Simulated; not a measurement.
System: Li₂O, space group Fm-3m (No. 225).

The given structure:
```
CELL_PARAMETERS angstrom
0.00000 2.31303 2.31303
2.31303 0.00000 2.31303
2.31303 2.31303 0.00000
ATOMIC_POSITIONS crystal
Li 0.25000 0.25000 0.25000
Li 0.75000 0.75000 0.75000
O 0.00000 0.00000 0.00000
```

How it was computed, with an electronic-structure code: third-order Birch-Murnaghan fit to density functional energies at scaled volumes of the given relaxed cell, shape and atoms relaxed at each volume (as far as symmetry leaves them free); energies count from the fitted minimum; plane waves with PAW datasets, Γ-centred k mesh. Level: PBE, no spin polarisation.

| setting | value |
| --- | --- |
| wave cutoff | 420 eV |
| k mesh | 8×8×8 |
| occupations | Gaussian |
| smearing width | 0.02 eV |

Predict the energy above the minimum against volume. The volume takes the values 7.260, 7.507, 7.755, 8.002, 8.250, 8.497, 8.745, 9.075 Å³/atom.

A third-order Birch–Murnaghan fit gives V0 = 8.25 Å³/atom, B0 = 79.4 GPa and B′ = 3.8. The energy above the minimum is 36.2 meV/atom at volume 7.260 Å³/atom and 17.5 meV/atom at 9.075 Å³/atom; the lowest computed point is at volume 8.250 Å³/atom (0.0 meV/atom).

```json
{"volume (Å³/atom)": "7.260", "energy above the minimum (meV/atom)": "36.2"}
{"volume (Å³/atom)": "7.507", "energy above the minimum (meV/atom)": "19.3"}
{"volume (Å³/atom)": "7.755", "energy above the minimum (meV/atom)": "8.1"}
{"volume (Å³/atom)": "8.002", "energy above the minimum (meV/atom)": "2.0"}
{"volume (Å³/atom)": "8.250", "energy above the minimum (meV/atom)": "0.0"}
{"volume (Å³/atom)": "8.497", "energy above the minimum (meV/atom)": "1.7"}
{"volume (Å³/atom)": "8.745", "energy above the minimum (meV/atom)": "6.7"}
{"volume (Å³/atom)": "9.075", "energy above the minimum (meV/atom)": "17.5"}
```

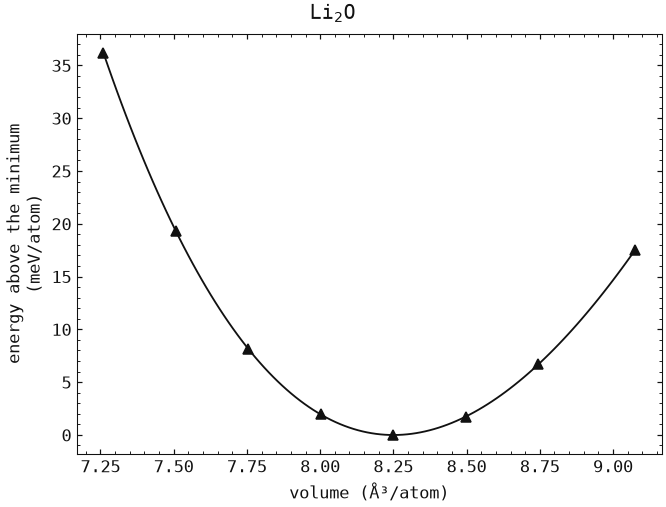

Wall time of the runs with 3 atoms in the input, where recorded: PBE single point (7 runs), 0.33 to 0.94 s each; PBE cell relaxation, 4.7 s. They ran on one thread of AMD EPYC 9R45 (Zen 5) or Arm Neoverse V1. Launch command: `dft run input.yaml --threads 1 --pin off --max-ram 2560MiB --backend cpu --events-out ev --progress --plain --runs-dir out`. This isn't a like-for-like benchmark. The hosts were shared, and the program was a development build.
